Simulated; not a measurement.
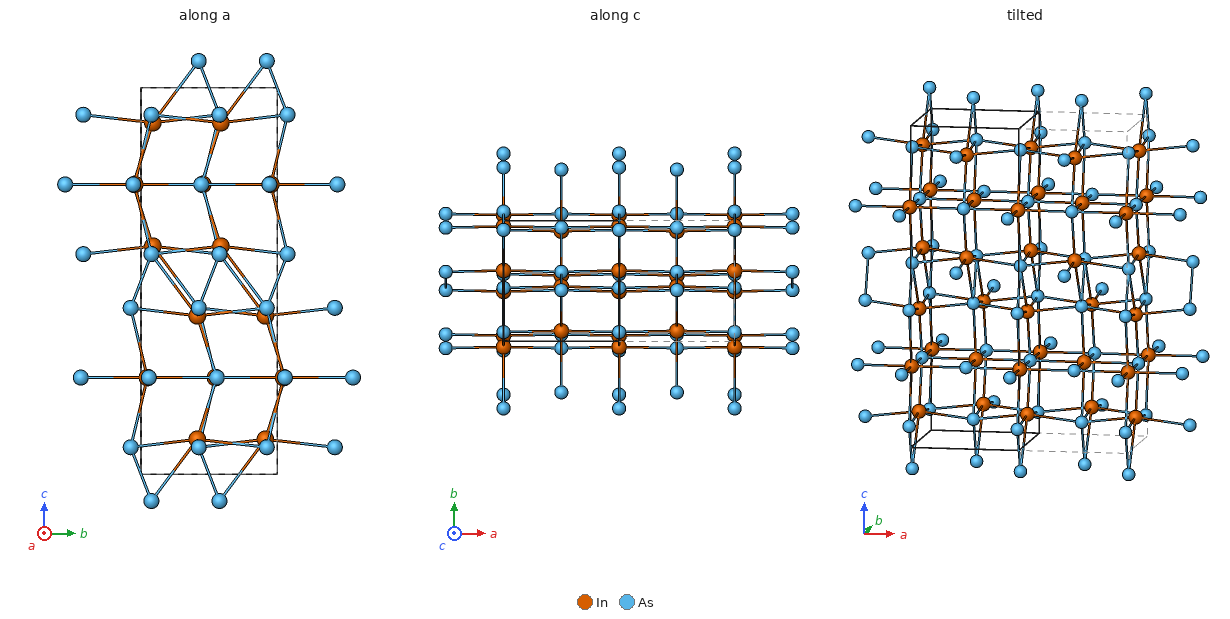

A ball-and-stick rendering, viewed along the a axis, along the c axis and slightly off an axis. The drawing covers 2×1×1 cells, and the solid lines enclose one conventional unit cell. Some atoms of the next cells are drawn as well.

Chemical formula InAs. Symmetry: Cmcm (No. 63), base-centred orthorhombic lattice. The cell has 24 atoms, namely 12 In, 12 As.

It goes back to a structure listed in the Materials Project. Earlier steps of the study may have refined or changed the cell and positions. A calculation with the program used it as input.

The PBE single point behind this (12 atoms in its input) took 14 s of wall time on one thread of Arm Neoverse V2, with a peak memory of 0.62 GiB. The host was shared, and the program was a development build.
